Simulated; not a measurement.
# ScCo₂: what the fields show

The calculation's input:

```
crystal:
  lattice:
    - [0.0, 3.4472940339, 3.4472940339]
    - [3.4472940339, 0.0, 3.4472940339]
    - [3.4472940339, 3.4472940339, 0.0]
  atoms:
    - { symbol: Sc, position: [0.5, 0.5, 0.5], spin: -0.26 }
    - { symbol: Sc, position: [0.75, 0.75, 0.75], spin: -0.26 }
    - { symbol: Co, position: [0.125, 0.125, 0.125], spin: 1.24 }
    - { symbol: Co, position: [0.625, 0.125, 0.125], spin: 1.24 }
    - { symbol: Co, position: [0.125, 0.125, 0.625], spin: 1.24 }
    - { symbol: Co, position: [0.125, 0.625, 0.125], spin: 1.24 }
basis:
  ecutwfc: 420
kpoints:
  mp_grid: { grid: [10, 10, 10] }
  band_path:
    path:
      - [[0.0, 0.0, 0.0], [0.5, 0.0, 0.5], [0.625, 0.25, 0.625]]
      - [[0.375, 0.375, 0.75], [0.0, 0.0, 0.0], [0.5, 0.5, 0.5], [0.5, 0.25, 0.75], [0.5, 0.0, 0.5]]
    npoints: 14
hamiltonian:
  xc: pbesol
scf:
  occupations: { method: gaussian, width: 0.1 }
  n_extra_bands: 15
output:
  forces: true
  stress: true
  eigenvalues: true
  populations: true
  dos: { projected: true, de: 0.02, nscf_kmesh: { grid: [15, 15, 15] } }
  bader: true
  write_density: true
  write_potential: true
  elf: true
  volumetric_format: npy
magnetization:
  spin_polarized: true
```

Run with:

```sh
dft run input.yaml --threads 1 --pin off --max-ram 2560MiB --backend cpu --events-out ev --progress --plain --runs-dir out
```

Below, planes, directions and counts refer to the conventional cell (a = 6.89 Å, b = 6.89 Å, c = 6.89 Å, α = 90.00°, β = 90.00°, γ = 90.00°).

Space group Fd-3m; computed pressure about −7 GPa in this cell; spin-polarised.

These are results of an electronic-structure code, DFT PBEsol, scalar-relativistic, plane waves, PAW, not measurements.

The density is the valence pseudo-density of a PAW calculation; it isn't the true density close to the nuclei.

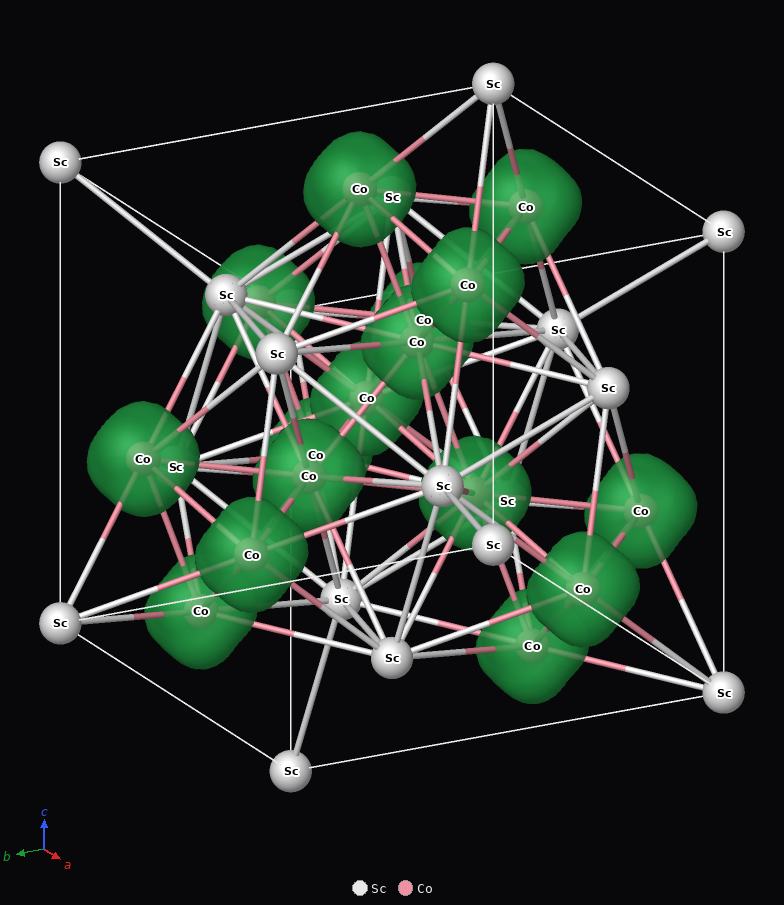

Figure 1. Isosurfaces of the spin density at +0.1 (green) and −0.1 e/Å³ (red), seen at an oblique angle. Sticks mark near contacts.

**Describe the spin distribution.**

The spin density sits on Co: +1.1 μB (×16) in one cell of 24 atoms, with smaller moments on Sc (up to −0.23 μB): parallel moments on the main sites in this solution. The cell of the calculation (6 atoms) carries 3.5 μB of net spin moment.

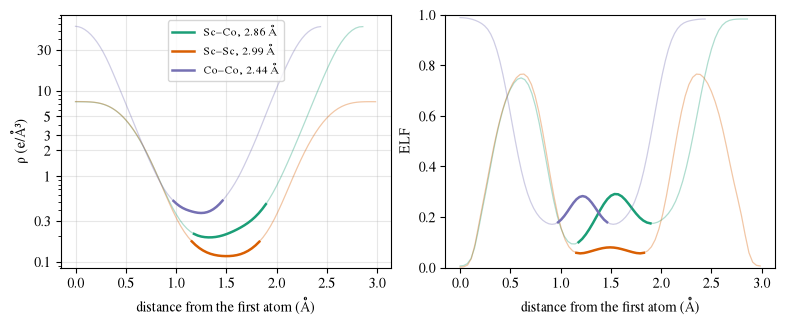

Figure 2. Valence pseudo-density and electron localisation function along straight lines between neighbouring atoms. Thin, pale parts lie inside the atomic spheres.

**What can be read from the curves?**

Sc–Co (2.86 Å): ρ at the midpoint is about 0.2 e/Å³; the ELF is about 0.25 at the midpoint; no localised pair shows between them.
Sc–Sc (2.99 Å): ρ is about 0.12 e/Å³ halfway; the ELF is about 0.10 at the midpoint: no localised pair shows between them.
Co–Co (2.44 Å): ρ is about 0.37 e/Å³ halfway; the ELF is about 0.30 at the midpoint (no shared electron pair shows on this line).

**What Bader charges does the calculation give?**

Electrons move from Sc towards Co. Bader charges: Sc +1.37 and Co −0.69 e.

**Does the calculation make it a metal, or give it a gap?**

It has no gap at the Fermi level at this level of theory.

Cost: the PBEsol single point behind this (6 atoms in its input) took 2.7 min of wall time on one thread of Arm Neoverse V1, with a peak memory of 0.75 GiB. The host was shared, and the program was a development build.
